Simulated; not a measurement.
## ZnInGaO4: geometry relaxation (part 2 of 3)

The same run, continued: ZnInGaO4 (R3m, 7 atoms in the cell); DFT PBEsol, scalar-relativistic, plane waves, PAW, PAW set soft_1, no spin polarisation; cutoff 420 eV, 9×9×9 k-mesh, Gaussian smearing of 0.02 eV. The structure derives from a Materials Project entry.

Geometry of the input (Å; fractional positions):
```
1.6803  0.9701  8.7134
-1.6803  0.9701  8.7134
0.0000  -1.9403  8.7134
Zn 0.2184  0.2184  0.2184
In 0.0028  0.0028  0.0028
Ga 0.7870  0.7870  0.7870
O  0.2951  0.2951  0.2951
O  0.7114  0.7114  0.7114
O  0.1217  0.1217  0.1217
O  0.8636  0.8636  0.8636
```

**The program's output, continued**
```
relax step   7: F+E_penalty+E_count = -14794.65894784 eV  Δ(F+E_penalty+E_count) = +7.585e-3 eV  max|allowed force component| = 4.032e-3 eV/Å  Δτ_max = 0.0000 Å  P = -0.154 GPa  Ω = 81.777 Å³  stress off target by 1.68e-1 GPa  SCF on the basis re-selected at this cell (its energy is not comparable with the rows above)  (8 SCF iters)
basis re-selected at this cell: Δ(F+E_penalty+E_count) = +7.585e-3 eV, ΔP = -0.148 GPa vs the last step (what re-selecting the basis moved, of the pressure what is left beyond the Pulay correction that the steps carried, after the strain that the cell walked since its last selection, with what the two solves' SCF thresholds leave and, on support functions, any second-order correction that the steps lacked; it is no measure of the basis error at this ecutwfc). This SCF's stress stands 1.68e-1 GPa from its target on what of the cell is left free (relax.cell.stress_tol is 5.00e-2 GPa) and its largest allowed force component is 4.03e-3 eV/Å (relax.f_tol is 5.00e-3 eV/Å): not within both, so this SCF does not close the relaxation
Crystal: 7 atoms, lattice volume = 81.700 Å³
iter 1 solved again at ethr=2.06e-8 eV; its pass at ethr=3.10e-3 eV (dr2=1.28e-5 eV) is discarded
SCF iter   1: F=—  HF=-14794.659232 eV  |F-HF|=—  |Δ(HF+E_count)|=         —  Δρ=1.43e-4  dr2=1.39e-5  ethr=2.06e-8  ⟨swp⟩=2.0  Hψ=14666  notcnv=0
preconditioner: auto → Resta (q_TF=auto, 2.606 Å⁻¹)  ε∞=5.3  [insulator: Δε(μ)=1.175 eV  Ē_g=15.570 eV  σ=0.020 eV  W_gap=1.00  n_scr=30 (ndim 8)  ℏωp=32.3 eV  f_vac=0.037  D(μ)=0.00/eV (n_scr^D=0)  ε∞_Penn≈5.3]
SCF iter   2: F=—  HF=-14794.659194 eV  |F-HF|=—  |Δ(HF+E_count)|=   3.84e-5  Δρ=3.97e-5  dr2=1.50e-6  ethr=2.06e-8  ⟨swp⟩=2.6  Hψ=5564  notcnv=0
SCF iter   3: F=—  HF=-14794.659194 eV  |F-HF|=—  |Δ(HF+E_count)|=   1.86e-7  Δρ=2.04e-5  dr2=5.31e-7  ethr=2.42e-9  ⟨swp⟩=2.0  Hψ=5181  notcnv=0
SCF iter   4: F=—  HF=-14794.659194 eV  |F-HF|=—  |Δ(HF+E_count)|=   7.77e-9  Δρ=1.32e-5  dr2=8.86e-8  ethr=8.56e-10  ⟨swp⟩=2.0  Hψ=5445  notcnv=0
SCF iter   5: F=-14794.659194 eV  HF=-14794.659194 eV  |F-HF|=4.03e-9  |Δ(HF+E_count)|=   3.92e-9  Δρ=3.96e-6  dr2=1.11e-8  ethr=1.14e-10  ⟨swp⟩=8.8  Hψ=20291  notcnv=0
SCF 8 converged in 5 iterations: F = -14794.659194 eV  dr2 = 1.11e-8
relax step   8: F+E_penalty+E_count = -14794.65919367 eV  Δ(F+E_penalty+E_count) = -2.458e-4 eV  max|allowed force component| = 5.814e-4 eV/Å  Δτ_max = 0.0003 Å  P = +0.007 GPa  Ω = 81.700 Å³  energy of the carried Pulay correction = +2.088e-4 eV  (5 SCF iters, dr2 threshold 7.07e-8 eV, accepted)
iter 1 solved again at ethr=1.60e-7 eV; its pass at ethr=3.10e-3 eV (dr2=9.91e-5 eV) is discarded
SCF iter   1: F=—  HF=-14794.659042 eV  |F-HF|=—  |Δ(HF+E_count)|=         —  Δρ=7.63e-6  dr2=1.63e-8  ethr=1.60e-7  ⟨swp⟩=3.0  Hψ=23501  notcnv=0
eigensolver tolerance schedule: the retry pair's looser diagonalisation over-reported the residual by 6087.63 of it (diagonalisation noise at 0.46 of the residual, at the tolerance the schedule requests for it); recorded, not acted on — ethr = c·dr2/N_el stays at c = 1.0e-1
preconditioner: auto → Resta (q_TF=auto, 2.606 Å⁻¹)  ε∞=5.3  [insulator: Δε(μ)=1.173 eV  Ē_g=15.569 eV  σ=0.020 eV  W_gap=1.00  n_scr=30 (ndim 8)  ℏωp=32.3 eV  f_vac=0.037  D(μ)=0.00/eV (n_scr^D=0)  ε∞_Penn≈5.3]
SCF iter   2: F=—  HF=-14794.659007 eV  |F-HF|=—  |Δ(HF+E_count)|=   3.50e-5  Δρ=6.45e-6  dr2=1.49e-8  ethr=2.62e-11  ⟨swp⟩=3.0  Hψ=6997  notcnv=0
SCF iter   3: F=—  HF=-14794.659007 eV  |F-HF|=—  |Δ(HF+E_count)|=   3.23e-9  Δρ=2.15e-6  dr2=2.82e-9  ethr=2.41e-11  ⟨swp⟩=2.0  Hψ=4526  notcnv=0
SCF iter   4: F=—  HF=-14794.659007 eV  |F-HF|=—  |Δ(HF+E_count)|=   1.42e-9  Δρ=6.60e-7  dr2=3.21e-10  ethr=4.55e-12  ⟨swp⟩=2.0  Hψ=4644  notcnv=0
SCF iter   5: F=—  HF=-14794.659007 eV  |F-HF|=—  |Δ(HF+E_count)|=  2.07e-10  Δρ=4.13e-7  dr2=1.46e-10  ethr=1.00e-12  ⟨swp⟩=2.6  Hψ=5602  notcnv=0
SCF iter   6: F=-14794.659007 eV  HF=-14794.659007 eV  |F-HF|=4.73e-11  |Δ(HF+E_count)|=  7.28e-11  Δρ=2.68e-7  dr2=5.01e-11  ethr=1.00e-12  ⟨swp⟩=6.0  Hψ=15400  notcnv=0
SCF 9 converged in 6 iterations: F = -14794.659007 eV  dr2 = 5.01e-11
relax step   9: F+E_penalty+E_count = -14794.65900732 eV  Δ(F+E_penalty+E_count) = +1.863e-4 eV  max|allowed force component| = 5.605e-4 eV/Å  Δτ_max = 0.0000 Å  P = +0.005 GPa  Ω = 81.700 Å³  stress off target by 1.71e-2 GPa  SCF on the basis re-selected at this cell (its energy is not comparable with the rows above)  (6 SCF iters)
```

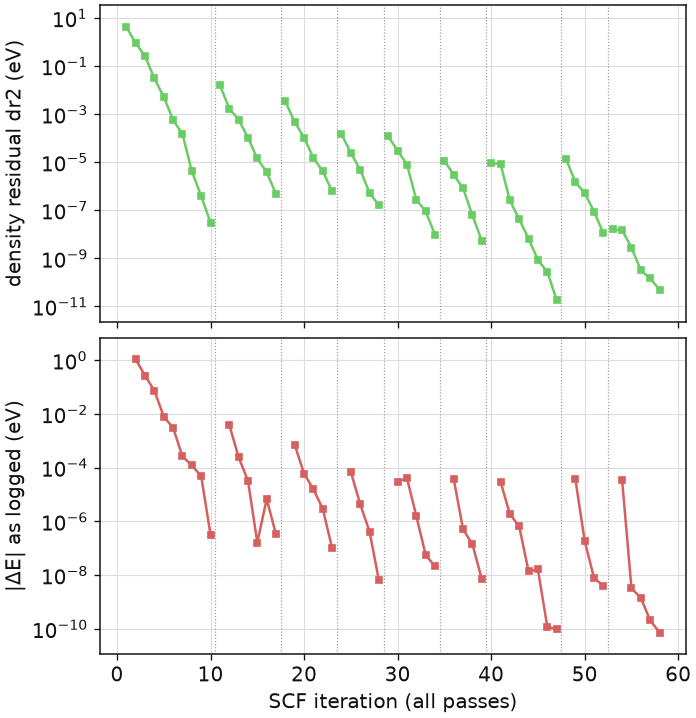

Convergence of the self-consistent field: density residual dr2 and size of the energy change against the SCF iteration. The dotted lines part the SCF passes of the relaxation: geometry steps, rejected trials and re-solves on a re-selected basis. The 9 passes take 5 to 10 iterations each, 58 in all.

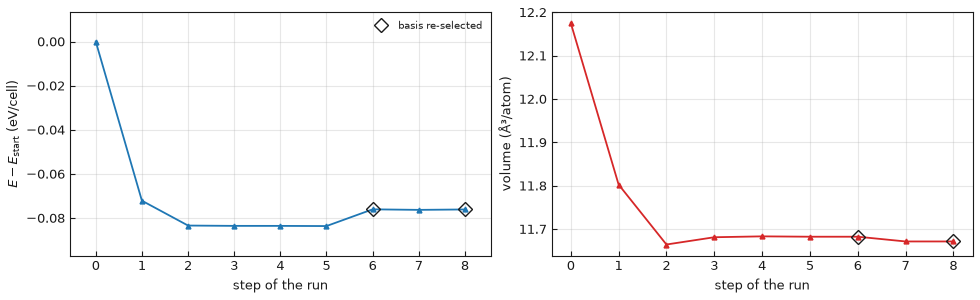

Progress of the relaxation, step by step (the first geometry is step 0 here and step 1 in the log).

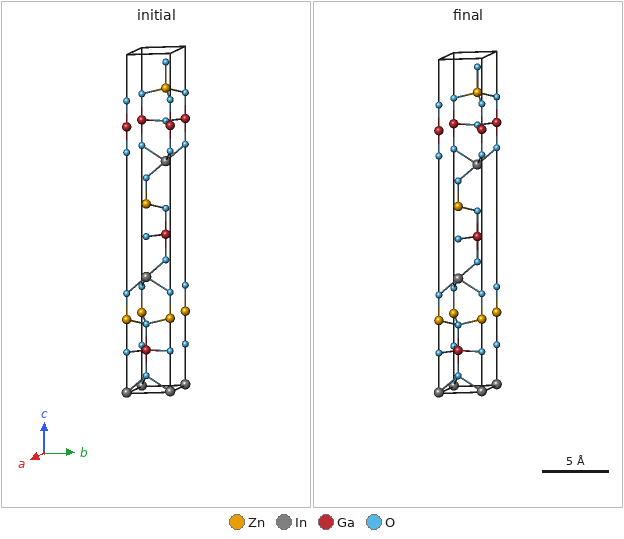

Before (left) and after (right) the relaxation, at one scale (ball-and-stick view of the cell 3 times as large as that of the calculation, set on its symmetry axes, seen slightly off an axis). The atom that moves furthest relative to the cell is O6 (0.014 Å). By element the largest moves are O 0.014 Å, Zn 0.008 Å, In 0.005 Å, Ga 0.003 Å. The volume changes by −4.1 %, with a = b 3.361 → 3.315 Å (−1.4 %), c 26.140 → 25.752 Å (−1.5 %). Among the contacts that change: Zn1–O4 2.007 → 1.968 Å, In2–O5 2.228 → 2.194 Å, Ga3–O7 2.001 → 1.972 Å, In2–O4 2.216 → 2.188 Å. The space group stays R3m (No. 160). After 6 geometry steps the energy has fallen by 76.3 meV per cell of the calculation. The largest force component goes from 0.074 to 0.00056 eV/Å. Pressure: −6.61 GPa at the start and 0.00 GPa at the end. The energy change given includes the shifts at the re-selections in mid-walk, which come without any move. A last SCF at the same geometry on a re-selected plane-wave basis shifts the energy by +0.2 meV per cell of the calculation. (Atoms are counted from 1 in the order of the input.)

```
basis re-selected at this cell: Δ(F+E_penalty+E_count) = +1.863e-4 eV, ΔP = -0.002 GPa vs the last step (what re-selecting the basis moved, of the pressure what is left beyond the Pulay correction that the steps carried, after the strain that the cell walked since its last selection, with what the two solves' SCF thresholds leave and, on support functions, any second-order correction that the steps lacked; it is no measure of the basis error at this ecutwfc). This SCF's stress stands 1.71e-2 GPa from its target on what of the cell is left free (relax.cell.stress_tol is 5.00e-2 GPa) and its largest allowed force component is 5.61e-4 eV/Å (relax.f_tol is 5.00e-3 eV/Å): within both
SCF converged after 6 iterations
Free energy (F): -14794.659007 eV
Harris-Foulkes:  -14794.659007 eV  (|F-HF|=4.73e-11)
Internal energy: -14794.659007 eV  (E = F + TS)
E sigma→0 (E₀):  -14794.659007 eV
Fermi energy:    8.897512 eV
--- Per-component energies (eV) ---
  E_band       = 14.823078
  E_kinetic    = 1152.988669
  E_local      = -5448.291837  (includes V_loc(G=0)·N_el)
  E_nonlocal   = 1282.468616
  E_hartree    = 2443.383546
  E_xc         = -561.273832
  E_vxc        = -555.835888  (∫ρ·V_xc dr)
  E_paw        = -8594.361280  (= ΣΔE_a)
  E_vpaw       = -1303.275710  (= ΣTr[D̂ρ^β])
  E_aug_tail   = 0.002454  (compensation charges beyond the density's cutoff)
  E_ewald      = -5071.612734
  E_core_change = 2.037390  (= ΣΔE_core)
  E_smearing   = -0.000000  (= −TS)
  E_closure    = -0.000000  (closes the sum)
  Σ components = -14794.659007   (vs F -14794.659007, Δ=0.00e0)
--- Forces (eV/Å), atoms counted from 1 ---
  atom   1  Zn     0.00000000     0.00000000    -0.00054046
  atom   2  In    -0.00000000    -0.00000000     0.00056066
  atom   3  Ga     0.00000000     0.00000000     0.00043173
  atom   4  O      0.00000000     0.00000000    -0.00022497
  atom   5  O     -0.00000000    -0.00000000    -0.00011873
  atom   6  O     -0.00000000    -0.00000000    -0.00044484
  atom   7  O      0.00000000     0.00000000     0.00033764
  max |Σ_I F_I| component: 1.04e-6 eV/Å
--- Stress (GPa, compression-positive) ---
       -0.001119       0.000000      -0.000000
        0.000000      -0.001119      -0.000000
       -0.000000      -0.000000       0.017134
  P = ⅓ Tr σ = 0.0050 GPa (0.050 kbar)
--- Band table (eV; the first three rows and the last of 85) ---
  k-point 0: bands = ["-10.4316", "-9.4828", "-8.8792", "-8.3981", "-5.1319", "-5.1319", "-4.7009", "-4.7009", "-4.3952", "-4.3615", "-4.3615", "-4.0552", "-3.9688", "-3.9688", "3.1534", "3.1563", "3.2151", "3.2151", "4.3112", "4.3112", "4.6437", "5.7712", "5.7712", "6.0422", "6.8735", "6.8735", "7.5128", "7.5128", "7.7447", "8.3107", "8.3107", "9.4839", "12.6727", "13.2795", "14.0035", "18.4580", "18.4580", "18.8309"]
  k-point 1: bands = ["-10.3505", "-9.4125", "-8.8468", "-8.4566", "-5.1098", "-5.1035", "-4.7144", "-4.7023", "-4.4425", "-4.3205", "-4.2362", "-4.0430", "-3.9733", "-3.9238", "3.0424", "3.1785", "3.2561", "3.2615", "4.0900", "4.3046", "4.5028", "5.6039", "5.6054", "5.9525", "6.6585", "6.7299", "7.2452", "7.5224", "7.6461", "8.0351", "8.2090", "10.3243", "12.8608", "13.5469", "14.4675", "17.8454", "18.6094", "18.7935"]
  k-point 2: bands = ["-10.1366", "-9.2374", "-8.7786", "-8.5743", "-5.0321", "-5.0300", "-4.7471", "-4.7064", "-4.4273", "-4.2319", "-4.1596", "-4.0365", "-3.9648", "-3.6897", "2.5750", "3.1180", "3.3782", "3.4080", "3.7559", "4.2656", "4.2935", "5.0556", "5.2201", "5.6895", "6.1808", "6.3704", "6.8965", "7.4936", "7.5069", "7.8240", "7.9703", "11.7425", "13.2832", "14.0805", "15.4626", "17.0698", "17.7058", "19.0270"]
  k-point 84: bands = ["-10.3296", "-9.4858", "-8.8071", "-8.4351", "-5.1100", "-5.1035", "-4.7143", "-4.7023", "-4.4677", "-4.3205", "-4.2476", "-4.0154", "-3.9733", "-3.9247", "2.8318", "3.1563", "3.2618", "3.4452", "4.2970", "4.3089", "4.5149", "5.4990", "5.5771", "5.8919", "6.6769", "6.7851", "7.1491", "7.4543", "7.4872", "8.1425", "8.2103", "11.2954", "11.5998", "13.8121", "14.7434", "17.5659", "18.8071", "18.9778"]
--- Relaxed structure (7 steps of the walk, 7 accepted, 2 SCFs on fresh bases) ---
  F+E_penalty+E_count = -14794.65900732 eV   max|allowed force component| = 5.605e-4 eV/Å   (the final SCF, on the basis selected at the relaxed cell)
  cell:  # Å, volume = 81.7003 Å³
    - [1.6575604133563517, 0.9569929508493566, 8.58408920289695]
    - [-1.6575604133563517, 0.9569929508493566, 8.58408920289695]
    - [-8.181759966841847e-18, -1.9139859016987157, 8.58408920289695]
  atoms:
    - { symbol: Zn, position: [0.21868834456116779, 0.21868834456116779, 0.21868834456116779] }
    - { symbol: In, position: [0.0029458516861073187, 0.0029458516861073187, 0.0029458516861073187] }
    - { symbol: Ga, position: [0.787131263656218, 0.787131263656218, 0.787131263656218] }
    - { symbol: O, position: [0.29510829840026925, 0.29510829840026925, 0.2951082984002692] }
    - { symbol: O, position: [0.7112363123405198, 0.7112363123405198, 0.7112363123405196] }
    - { symbol: O, position: [0.12116716244372304, 0.12116716244372304, 0.12116716244372304] }
    - { symbol: O, position: [0.8637237669119954, 0.8637237669119954, 0.8637237669119953] }
```

**Trajectory as extended XYZ (Å, eV, eV/Å), 9 frames, from step=1 to step=9**
```
7
Lattice="1.6803 0.9701 8.7134 -1.6803 0.9701 8.7134 0.0000 -1.9403 8.7134" Properties=species:S:1:pos:R:3:forces:R:3 step=1 energy=-14794.58289 pressure_GPa=-6.61
Zn    0.0000    0.0000    5.7086    0.0000   0.0000   0.0047
In    0.0000    0.0000    0.0724    0.0000   0.0000   0.0591
Ga    0.0000    0.0000   20.5732    0.0000   0.0000   0.0386
O     0.0000    0.0000    7.7151    0.0000   0.0000   0.0592
O     0.0000    0.0000   18.5951    0.0000   0.0000  -0.0740
O     0.0000    0.0000    3.1817    0.0000   0.0000  -0.0406
O     0.0000    0.0000   22.5747    0.0000   0.0000  -0.0471
7
Lattice="1.6666 0.9622 8.5865 -1.6666 0.9622 8.5865 0.0000 -1.9244 8.5865" Properties=species:S:1:pos:R:3:forces:R:3 step=2 energy=-14794.65503 pressure_GPa=-1.64
Zn    0.0000    0.0000    5.6321    0.0000   0.0000   0.0677
In    0.0000    0.0000    0.0759    0.0000   0.0000  -0.0119
Ga    0.0000    0.0000   20.2678    0.0000   0.0000   0.0306
O     0.0000    0.0000    7.6216    0.0000   0.0000  -0.2642
O     0.0000    0.0000   18.3062    0.0000   0.0000   0.2498
O     0.0000    0.0000    3.1227    0.0000   0.0000  -0.0265
O     0.0000    0.0000   22.2526    0.0000   0.0000  -0.0459
7
Lattice="1.6569 0.9566 8.5857 -1.6569 0.9566 8.5857 0.0000 -1.9132 8.5857" Properties=species:S:1:pos:R:3:forces:R:3 step=3 energy=-14794.66630 pressure_GPa=0.26
Zn    0.0000    0.0000    5.6256    0.0000   0.0000   0.0556
In    0.0000    0.0000    0.0750    0.0000   0.0000   0.0071
Ga    0.0000    0.0000   20.2746    0.0000   0.0000   0.0126
O     0.0000    0.0000    7.5991    0.0000   0.0000   0.0077
O     0.0000    0.0000   18.3254    0.0000   0.0000  -0.0848
O     0.0000    0.0000    3.1252    0.0000   0.0000  -0.0025
O     0.0000    0.0000   22.2465    0.0000   0.0000   0.0050
7
Lattice="1.6583 0.9574 8.5832 -1.6583 0.9574 8.5832 0.0000 -1.9149 8.5832" Properties=species:S:1:pos:R:3:forces:R:3 step=4 energy=-14794.66645 pressure_GPa=0.01
Zn    0.0000    0.0000    5.6274    0.0000   0.0000   0.0275
In    0.0000    0.0000    0.0742    0.0000   0.0000   0.0123
Ga    0.0000    0.0000   20.2674    0.0000   0.0000   0.0160
O     0.0000    0.0000    7.5997    0.0000   0.0000  -0.0214
O     0.0000    0.0000   18.3150    0.0000   0.0000  -0.0141
O     0.0000    0.0000    3.1233    0.0000   0.0000  -0.0085
O     0.0000    0.0000   22.2417    0.0000   0.0000  -0.0117
7
Lattice="1.6582 0.9574 8.5856 -1.6582 0.9574 8.5856 0.0000 -1.9148 8.5856" Properties=species:S:1:pos:R:3:forces:R:3 step=5 energy=-14794.66645 pressure_GPa=-0.02
Zn    0.0000    0.0000    5.6328    0.0000   0.0000   0.0038
In    0.0000    0.0000    0.0757    0.0000   0.0000   0.0304
Ga    0.0000    0.0000   20.2745    0.0000   0.0000  -0.0191
O     0.0000    0.0000    7.6024    0.0000   0.0000  -0.0241
O     0.0000    0.0000   18.3201    0.0000   0.0000  -0.0224
O     0.0000    0.0000    3.1185    0.0000   0.0000   0.0227
O     0.0000    0.0000   22.2464    0.0000   0.0000   0.0088
7
Lattice="1.6581 0.9573 8.5863 -1.6581 0.9573 8.5863 0.0000 -1.9146 8.5863" Properties=species:S:1:pos:R:3:forces:R:3 step=6 energy=-14794.66653 pressure_GPa=-0.01
Zn    0.0000    0.0000    5.6332    0.0000   0.0000  -0.0018
In    0.0000    0.0000    0.0759    0.0000   0.0000   0.0038
Ga    0.0000    0.0000   20.2756    0.0000   0.0000   0.0002
O     0.0000    0.0000    7.6020    0.0000   0.0000  -0.0017
O     0.0000    0.0000   18.3208    0.0000   0.0000  -0.0033
O     0.0000    0.0000    3.1211    0.0000   0.0000  -0.0003
O     0.0000    0.0000   22.2483    0.0000   0.0000   0.0030
7
Lattice="1.6581 0.9573 8.5863 -1.6581 0.9573 8.5863 0.0000 -1.9146 8.5863" Properties=species:S:1:pos:R:3:forces:R:3 step=7 energy=-14794.65895 pressure_GPa=-0.15
Zn    0.0000    0.0000    5.6332    0.0000   0.0000  -0.0019
In    0.0000    0.0000    0.0759    0.0000   0.0000   0.0038
Ga    0.0000    0.0000   20.2756    0.0000   0.0000   0.0004
O     0.0000    0.0000    7.6020    0.0000   0.0000  -0.0020
O     0.0000    0.0000   18.3208    0.0000   0.0000  -0.0040
O     0.0000    0.0000    3.1211    0.0000   0.0000   0.0000
O     0.0000    0.0000   22.2483    0.0000   0.0000   0.0037
7
Lattice="1.6576 0.9570 8.5841 -1.6576 0.9570 8.5841 0.0000 -1.9140 8.5841" Properties=species:S:1:pos:R:3:forces:R:3 step=8 energy=-14794.65919 pressure_GPa=0.01
Zn    0.0000    0.0000    5.6317    0.0000   0.0000  -0.0006
In    0.0000    0.0000    0.0759    0.0000   0.0000   0.0006
Ga    0.0000    0.0000   20.2704    0.0000   0.0000   0.0004
O     0.0000    0.0000    7.5997    0.0000   0.0000  -0.0002
O     0.0000    0.0000   18.3159    0.0000   0.0000  -0.0001
O     0.0000    0.0000    3.1203    0.0000   0.0000  -0.0004
O     0.0000    0.0000   22.2428    0.0000   0.0000   0.0003
7
Lattice="1.6576 0.9570 8.5841 -1.6576 0.9570 8.5841 0.0000 -1.9140 8.5841" Properties=species:S:1:pos:R:3:forces:R:3 step=9 energy=-14794.65901 pressure_GPa=0.00
Zn    0.0000    0.0000    5.6317    0.0000   0.0000  -0.0005
In    0.0000    0.0000    0.0759    0.0000   0.0000   0.0006
Ga    0.0000    0.0000   20.2704    0.0000   0.0000   0.0004
O     0.0000    0.0000    7.5997    0.0000   0.0000  -0.0002
O     0.0000    0.0000   18.3159    0.0000   0.0000  -0.0001
O     0.0000    0.0000    3.1203    0.0000   0.0000  -0.0004
O     0.0000    0.0000   22.2428    0.0000   0.0000   0.0003
```

Cost: a run of the PBEsol cell relaxation behind this (7 atoms in its input) needed 5 min (wall time) on 2 threads of Arm Neoverse N1, with a peak memory of 0.52 GiB. Command: `dft run input.yaml --threads 2 --pin off --max-ram 4096MiB --backend cpu --events-out ev --progress --plain --runs-dir out`. The host was shared, and the program was a development build.
